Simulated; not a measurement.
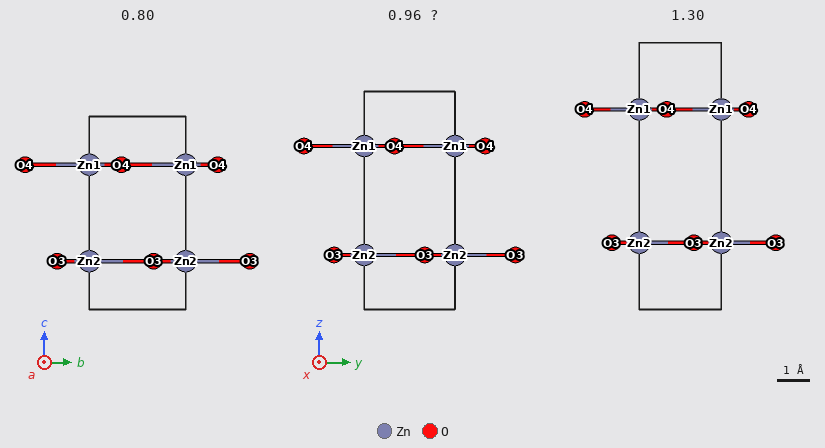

A scan of solid ZnO (P6_3/mmc): the ratio of the cell's length along z to its lengths across, counted as 1 for the reference, is changed at fixed volume (a c/a path), with the atoms kept at their fractional coordinates. x, y and z are the Cartesian axes of the input. A ball-and-stick model of the cell of the calculation, seen along the a axis.

Level of theory: DFT PBEsol, scalar-relativistic, plane waves, PAW. (plane-wave cutoff 420 eV; k-point mesh 12 × 12 × 4; occupations gaussian; smearing width 0.05 eV; no spin polarisation). Energies (free energies at the smearing named) are counted from the cell as listed in its source, which wasn't relaxed.

```csv
axial ratio over its reference value,E − E(ref) (meV/atom)
0.80,265.7
0.85,163.0
0.92,60.4
0.96,?
1.00,0.0
1.05,−8.1
1.10,5.9
1.20,97.8
1.30,271.3
```

Question: One row is withheld. What is its energy?

Answer: A straight line between the two neighbours gives 30.2 meV/atom. A cubic through the four nearest rows (0.85, 0.92, 1.00, 1.05) gives, with Lagrange weights, (−0.0686)(163.0) + (0.5440)(60.4) + (0.6600)(0.0) + (−0.1354)(−8.1) = 22.8 meV/atom. The calculation gives 22.8 meV/atom, so the cubic is right to the digits shown and the straight line 7.4 meV/atom too high, as the curve bends upwards here.

The whole profile:

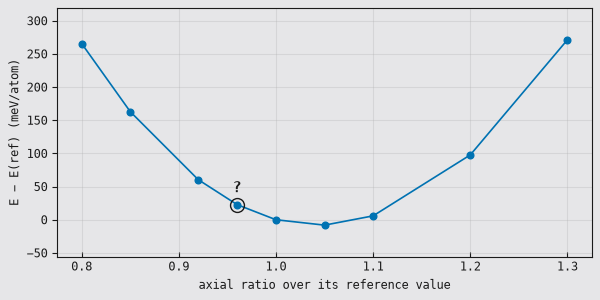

Cost: 9 of the runs behind this (PBEsol single point; inputs of 4 atoms) needed 2.8 to 3.2 s of wall time each (median 3.1 s), on one thread (processor not recorded). The program was a development build.
